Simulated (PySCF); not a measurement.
## Run report: SnSe, charges calculation

The run: charges calculation of SnSe (Fm-3m, 2 atoms in the cell). Method and program: Kohn-Sham DFT of a periodic cell in Gaussian orbitals, r2SCAN, DZVP-MOLOPT-HYB/GTH-HYB (UZH), no spin polarisation (PySCF 2.14.0).

The structure derives from an entry of the Crystallography Open Database.

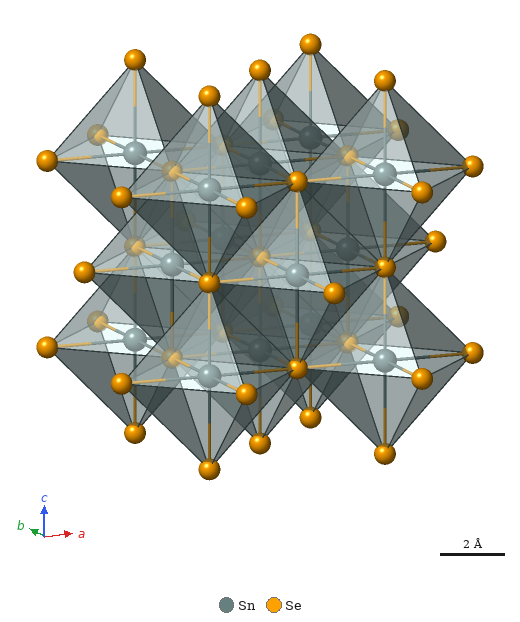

The input geometry (polyhedral view of the cell 4 times as large as that of the calculation, set on its symmetry axes, seen slightly off an axis; polyhedra are completed across the faces of the cell). An atom can appear more than once, as a periodic image.

Input file:
```python
import json
import numpy as np
from pyscf.pbc import gto, scf, dft, df
from pyscf.pbc.tools import pyscf_ase
from ase.spacegroup import crystal

atoms = crystal(['Sn', 'Se'], [[0.0, 0.0, 0.0], [0.5, 0.0, 0.0]],
                spacegroup=225, setting=1, cellpar=[6.02, 6.02, 6.02, 90.0, 90.0, 90.0], primitive_cell=True)  # Fm-3m: Sn 4a, Se 4b
cell = pyscf_ase.cell_from_ase(atoms)
cell.basis = {'Se': 'DZVP-MOLOPT-HYB-GTH-q6', 'Sn': 'DZVP-MOLOPT-HYB-GTH-q4'}
cell.pseudo = {'Se': 'GTH-HYB-q6', 'Sn': 'GTH-HYB-q4'}
cell.ke_cutoff = 50  # hartree
cell.exp_to_discard = 0.02
cell.precision = 1e-08
cell.max_memory = 5880  # MB
cell.verbose = 4
cell.build()

res = {}
kpts = cell.make_kpts([2, 2, 2])
mf = dft.KRKS(cell, kpts, xc='r2scan')
mf = mf.density_fit()
mf.with_df._cderi_to_save = 'cderi.h5'
mf.with_df.build(j_only=False)
mf.grids = dft.gen_grid.UniformGrids(cell)
mf.conv_tol = 1e-07
mf.max_cycle = 60

mf.kernel()
res.update(converged=bool(mf.converged), e_tot=mf.e_tot, nelec=cell.nelectron, nao=cell.nao, mesh=list(map(int, cell.mesh)), a=cell.lattice_vectors().tolist(), coords=cell.atom_coords().tolist(),
           mo_energy=[np.real(x).tolist() for x in mf.mo_energy], mo_occ=[np.real(x).tolist() for x in mf.mo_occ])
res.update(kpts=cell.get_scaled_kpts(kpts).tolist())
res['parts'] = {k: float(np.real(v)) for k, v in mf.scf_summary.items() if np.isscalar(v)}
json.dump(res, open('results.json', 'w'))
if not mf.converged:
    raise SystemExit('SCF not converged')

print('levels (eV)')
for i, kp in enumerate(res['kpts'][:40]):
    print('k %7.4f %7.4f %7.4f  ' % tuple(kp), ' '.join('%.3f' % (x * 27.211386) for x in res['mo_energy'][i][:10]))

# Mulliken populations
dm, s = np.asarray(mf.make_rdm1()), np.asarray(mf.get_ovlp())
sites = cell.aoslice_by_atom()[:, 2:]
tot = np.einsum('kij,kji->i', dm, s).real / len(kpts)
res['mulliken'] = [cell.atom_charge(i) - tot[a0:a1].sum() for i, (a0, a1) in enumerate(sites)]
print('Mulliken charges', np.round(res['mulliken'], 5))
res['meta_lowdin'] = mf.mulliken_meta()[1].tolist()
res['done'] = True
json.dump(res, open('results.json', 'w'))
```

Launched with:
```bash
OMP_NUM_THREADS=4 python -u run.py > log
```

Log:
```
Discarded 0 diffused primitive functions, 0 contracted functions

PySCF version 2.14.0

[INPUT] verbose = 4
[INPUT] num. atoms = 2
[INPUT] num. electrons = 10
[INPUT] charge = 0
[INPUT] spin (= nelec alpha-beta = 2S) = 0
[INPUT] symmetry False subgroup None
[INPUT] Mole.unit = angstrom
[INPUT] Symbol           X                Y                Z      unit          X                Y                Z       unit  Magmom
[INPUT]  1 Sn     0.000000000000   0.000000000000   0.000000000000 AA    0.000000000000   0.000000000000   0.000000000000 Bohr   0.0
[INPUT]  2 Se     3.010000000000   3.010000000000   3.010000000000 AA    5.688075634941   5.688075634941   5.688075634941 Bohr   0.0

nuclear repulsion = -12.7776081483847
number of shells = 6
number of NR pGTOs = 72
number of NR cGTOs = 26
basis = {'Se': 'DZVP-MOLOPT-HYB-GTH-q6', 'Sn': 'DZVP-MOLOPT-HYB-GTH-q4'}
ecp = {}
lattice vectors  a1 [0.000000000, 5.688075635, 5.688075635]
                 a2 [5.688075635, 0.000000000, 5.688075635]
                 a3 [5.688075635, 5.688075635, 0.000000000]
dimension = 3
low_dim_ft_type = None
Cell volume = 368.066
exp_to_discard = 0.02
rcut = 31.876220693221004 (nimgs = [5 5 5])
precision = 1e-08
pseudo = {'Se': 'GTH-HYB-q6', 'Sn': 'GTH-HYB-q4'}
ke_cutoff = 50
    = [27 27 27] mesh (19683 PWs)

******** <class 'pyscf.pbc.df.df.GDF'> ********
auxbasis = None
exp_to_discard = 0.02
len(kpts) = 8
ETB for Se: l = 0, exps = 0.19563948588364 * 2^n , n = 0..3
ETB for Se: l = 1, exps = 0.19563948588364 * 2^n , n = 0..3
ETB for Se: l = 2, exps = 0.19563948588364 * 2^n , n = 0..3
ETB for Se: l = 3, exps = 0.19563948588364 * 2^n , n = 0..3
ETB for Se: l = 4, exps = 0.19563948588364 * 2^n , n = 0..3
ETB for Sn: l = 0, exps = 0.11322098718468 * 2^n , n = 0..3
ETB for Sn: l = 1, exps = 0.11322098718468 * 2^n , n = 0..3
ETB for Sn: l = 2, exps = 0.11322098718468 * 2^n , n = 0..3
ETB for Sn: l = 3, exps = 0.11322098718468 * 2^n , n = 0..3
ETB for Sn: l = 4, exps = 0.11322098718468 * 2^n , n = 0..3

WARN: Even tempered Gaussians are generated as DF auxbasis for  Se Sn

Drop 0 primitive fitting functions
make aux basis, num shells = 40, num cGTOs = 200
auxcell.rcut 18.186879837143387

******** <class 'pyscf.pbc.df.rsdf_builder._RSGDFBuilder'> ********
mesh = [11 11 11] (1331 PWs)
ke_cutoff = 7.626214718713374
omega = 0.33719022025280265
exclude_d_aux = True
exclude_dd_block = True
j2c_eig_always = False
has_long_range = True

******** <class 'pyscf.pbc.dft.krks.KRKS'> ********
method = KRKS
initial guess = minao
damping factor = 0
level_shift factor = 0
DIIS = <class 'pyscf.scf.diis.CDIIS'>
diis_start_cycle = 1
diis_space = 8
diis_damp = 0
SCF conv_tol = 1e-07
SCF conv_tol_grad = None
SCF max_cycles = 60
direct_scf = True
direct_scf_tol = 1e-13

******** PBC SCF flags ********
N kpts = 8
Exchange divergence treatment (exxdiv) = ewald
    madelung (= occupied orbital energy shift) = 0.20151200372362071
    Total energy shift due to Ewald probe charge = -1/2 * Nelec*madelung = -1.00756001862
DF object = <pyscf.pbc.df.df.GDF object>
XC functionals = r2scan
small_rho_cutoff = 0
Uniform grid, mesh = [27 27 27]
Set gradient conv threshold to 0.000316228

******** <class 'pyscf.pbc.df.rsdf_builder._RSNucBuilder'> ********
mesh = [13 13 13] (2197 PWs)
ke_cutoff = 10.98174919494726
omega = 0.41966392838713656
exclude_d_aux = False
exclude_dd_block = True
j2c_eig_always = False
has_long_range = True
nelec by numeric integration = 9.999999999999954
init E= -11.8895824188371
  HOMO = 0.228889337073  LUMO = 0.248837540324  gap/eV = 0.54282
nelec by numeric integration = 9.999999999999995
cycle= 1 E= -12.8376636114153  delta_E= -0.948  |g|= 1.24  |ddm|=   11
  HOMO = 0.207628807013  LUMO = 0.217413464726  gap/eV = 0.26625
nelec by numeric integration = 9.999999999999943
cycle= 2 E= -12.8045753247078  delta_E= 0.0331  |g|= 1.39  |ddm|= 10.9
  HOMO = 0.223233275058  LUMO = 0.24422827075  gap/eV = 0.57130
nelec by numeric integration = 9.99999999999998
cycle= 3 E= -12.9460349739059  delta_E= -0.141  |g|= 0.0508  |ddm|= 10.7
  HOMO = 0.216508577294  LUMO = 0.238862462366  gap/eV = 0.60828
nelec by numeric integration = 9.999999999999982
cycle= 4 E= -12.9461324991052  delta_E= -9.75e-05  |g|= 0.0173  |ddm|= 0.163
  HOMO = 0.216331774671  LUMO = 0.238563088229  gap/eV = 0.60494
nelec by numeric integration = 9.999999999999982
cycle= 5 E= -12.9461500171112  delta_E= -1.75e-05  |g|= 0.00123  |ddm|= 0.0348
  HOMO = 0.216300581933  LUMO = 0.238536961744  gap/eV = 0.60508
nelec by numeric integration = 9.999999999999982
cycle= 6 E= -12.9461499491897  delta_E= 6.79e-08  |g|= 0.00148  |ddm|= 0.0243
  HOMO = 0.216298474792  LUMO = 0.23853530148  gap/eV = 0.60509
nelec by numeric integration = 9.999999999999982
cycle= 7 E= -12.9461501225278  delta_E= -1.73e-07  |g|= 1.04e-05  |ddm|= 0.0142
  HOMO = 0.216298300514  LUMO = 0.238535119686  gap/eV = 0.60509
nelec by numeric integration = 9.999999999999982
cycle= 8 E= -12.9461501225357  delta_E= -7.95e-12  |g|= 9.64e-07  |ddm|= 9.76e-05
  HOMO = 0.216298266432  LUMO = 0.238535164285  gap/eV = 0.60510
```

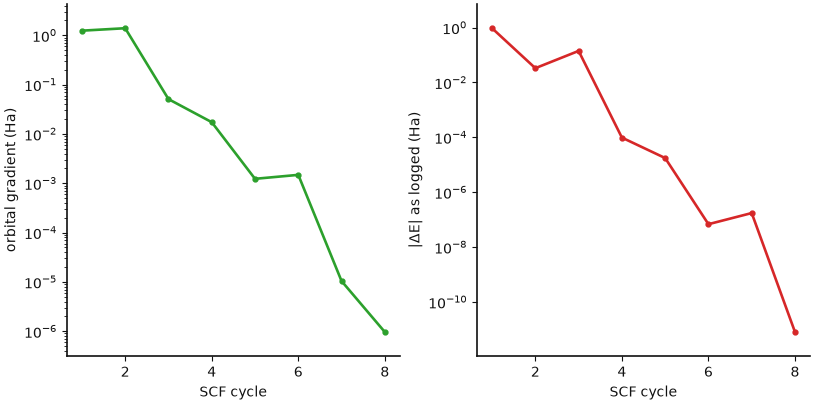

Convergence of the self-consistent field: orbital gradient and size of the energy change against the SCF cycle. The residual falls almost steadily, with no more than small rises.

```
nelec by numeric integration = 9.999999999999984
Extra cycle  E= -12.9461501225358  delta_E= -7.64e-14  |g|= 5.08e-07  |ddm|= 1.23e-05
converged SCF energy = -12.9461501225358
levels (eV)
k  0.0000  0.0000  0.0000   -8.731 0.480 3.487 3.487 3.487 10.328 10.328 10.328 13.182 13.182
k  0.0000  0.0000  0.5000   -7.710 -2.771 3.706 3.706 5.886 6.491 7.008 7.008 16.290 19.574
k -0.0000  0.5000  0.0000   -7.710 -2.771 3.706 3.706 5.886 6.491 7.008 7.008 16.290 19.574
k  0.0000  0.5000  0.5000   -7.478 -0.650 0.028 1.940 1.940 10.036 11.500 11.500 12.248 16.984
k  0.5000 -0.0000 -0.0000   -7.710 -2.771 3.706 3.706 5.886 6.491 7.008 7.008 16.290 19.574
k  0.5000  0.0000  0.5000   -7.478 -0.650 0.028 1.940 1.940 10.036 11.500 11.500 12.248 16.984
k  0.5000  0.5000  0.0000   -7.478 -0.650 0.028 1.940 1.940 10.036 11.500 11.500 12.248 16.984
k  0.5000  0.5000  0.5000   -7.710 -2.771 3.706 3.706 5.886 6.491 7.008 7.008 16.290 19.574
Mulliken charges [ 0.34133 -0.34133]
 ** Mulliken pop on meta-lowdin orthogonal AOs **
 ** Mulliken pop  **
pop of  0 Sn 5s           1.93874
pop of  0 Sn 6s           0.01039
pop of  0 Sn 5px          0.46665
pop of  0 Sn 5py          0.46665
pop of  0 Sn 5pz          0.46665
pop of  0 Sn 6px          0.37232
pop of  0 Sn 6py          0.37232
pop of  0 Sn 6pz          0.37232
pop of  0 Sn 5dxy         0.09393
pop of  0 Sn 5dyz         0.02307
pop of  0 Sn 5dz^2        0.09393
pop of  0 Sn 5dxz         0.02307
pop of  0 Sn 5dx2-y2      0.02307
pop of  1 Se 4s           1.87051
pop of  1 Se 5s           0.02385
pop of  1 Se 4px          0.89543
pop of  1 Se 4py          0.89543
pop of  1 Se 4pz          0.89543
pop of  1 Se 5px          0.22364
pop of  1 Se 5py          0.22364
pop of  1 Se 5pz          0.22364
pop of  1 Se 4dxy         0.00719
pop of  1 Se 4dyz         0.00719
pop of  1 Se 4dz^2        0.00187
pop of  1 Se 4dxz         0.00719
pop of  1 Se 4dx2-y2      0.00187
 ** Mulliken atomic charges  **
charge of    0Sn =     -0.72312
charge of    1Se =      0.72312
```

Results in brief:

| quantity | value |
| --- | --- |
| outcome | converged |
| space group (tolerance 0.01 Å) | Fm-3m (225) |
| electrons treated | 10 |
| free energy | −352.2827 eV |
| total energy | −352.2827 eV |
| Fermi energy | 5.886 eV |
| gap on the k-point mesh | 0.61 eV |
| hardware | 4 threads of AMD EPYC (Zen 3), 192 GiB of memory available, shared host |
| wall time | 31 s (CPU time 1.8 min) |
| peak memory | 0.44 GiB |

Notes on the run: Even tempered Gaussians are generated as DF auxbasis for  Se Sn. Points of doubt noted for this run: coarse mesh. So coarse a mesh can miss the band edges, so the true gap of this method can be much smaller, or zero. The k-point mesh is coarse for a cell of this size, so the results may not be converged.
